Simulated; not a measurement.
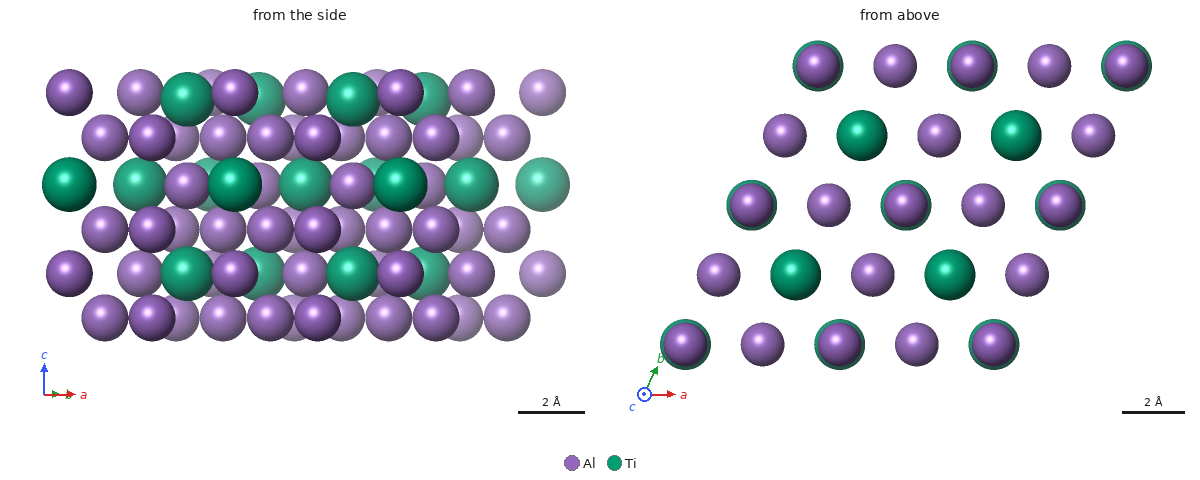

A spheres-only picture of a periodic slab, seen from the side and from above. The surface normal points up in side views; the vacuum is left out. 2×2 cells are drawn in the plane, with atoms at the edges repeated.

The cell holds 3 Ti, 9 Al. The slab was cut from bulk TiAl3 (I4/mmm).

Question: Which atoms form the outer planes?

Answer: The top face ends in Al and Ti, the bottom face in Al. The faces differ, so the slab can carry a dipole.

Question: What is its extent along the surface normal?

Answer: About 7 Å from the lowest to the highest atom.

Question: What layers make up the slab, from top to bottom?

Answer: Six planes: TiAl / Al / TiAl / Al / TiAl / Al.

Question: Which (hkl) is this?

Answer: (1 1 0).

Computational set-up: DFT PBE+D3(BJ), scalar-relativistic, plane waves, PAW, E_cut = 420 eV, a 7×7×1 k-point grid, Gaussian smearing of 0.1 eV, no spin polarisation.

Question: Estimate the work function for the two faces.

Answer: 4.15 eV at the top and 4.13 eV at the bottom.

The structure was taken from a structure based on an entry of the Materials Project, from which, or from its relaxed cell, a slab was cut. The atoms were relaxed in a fixed cell with DFT PBE+D3(BJ), scalar-relativistic, plane waves, PAW, but for six held in place.

Some atoms or directions were held in place while the rest relaxed, and force components of up to 0.8 eV/Å remain.

Run time: a run of the PBE+D3(BJ) relaxation behind this (12 atoms in its input) took 1.7 min on 2 threads of Intel Xeon at 2.7 GHz, with a peak memory of 0.86 GiB. The command was `dft run input.yaml --threads 2 --pin off --max-ram 5120MiB --backend cpu --events-out ev --progress --plain --runs-dir out`. The host was shared with other jobs. The program was a development build.
